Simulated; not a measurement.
```yaml
crystal:
  lattice:
    - [4.07007, 0.00000, 0.00000]
    - [-2.03503, 3.52478, 0.00000]
    - [0.00000, 0.00000, 10.07374]
  atoms:
    - { symbol: Cd, position: [0.66667, 0.33334, 0.83333] }
    - { symbol: Cd, position: [0.33333, 0.66666, 0.16667] }
    - { symbol: Cd, position: [0.00000, 0.00000, 0.50000] }
    - { symbol: Te, position: [0.66667, 0.33358, 0.33333] }
    - { symbol: Te, position: [0.33309, 0.66642, 0.66667] }
    - { symbol: Te, position: [0.00024, 0.00000, 0.00000] }
```

Space group R-3m; a cell that goes back to a database of computed crystals (as listed there, or changed since), not necessarily the ambient phase; computed pressure about 6 GPa in this cell.

Computed with an electronic-structure code, DFT LDA, scalar-relativistic, plane waves, PAW.

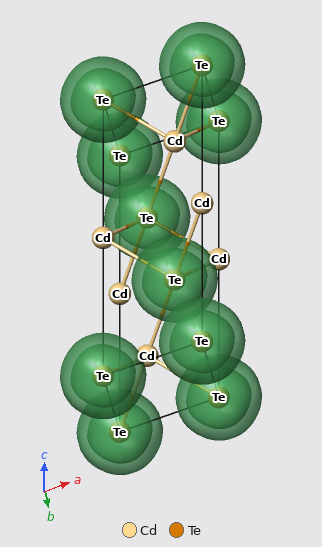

CdTe. Isosurface of the electron localisation function at 0.55 (green), seen at an oblique angle. Only the valence region is drawn (cores and ρ < 0.01 e/Å³ removed). Sticks mark near contacts.

Core electrons are frozen (PAW), and the valence fields are smoothed inside the atomic spheres.

Where are the electrons localised?

Answer. The surface consists of three regions wrapped around Te (the valence shell of each), counted in one cell of 6 atoms. Regions shared between cells count once. Along the contacts the grid gives the following. Cd–Te (2.89 Å): the ELF is about 0.40 at the midpoint and 0.20 at its lowest between the atoms.

Metal or insulator at this level of theory?

Answer. It is gapless in this calculation (a metal or semimetal).

Time and hardware: the LDA cell relaxation behind this (6 atoms in its input) took 3 min on 5 threads of AMD EPYC 7R43 (Zen 3), with a peak memory of 0.9 GiB. Command: `dft run input.yaml --threads 5 --pin off --max-ram 15360MiB --backend cpu --events-out ev --progress --plain --runs-dir out`. The host was shared, so the time is rough. The program was a development build.
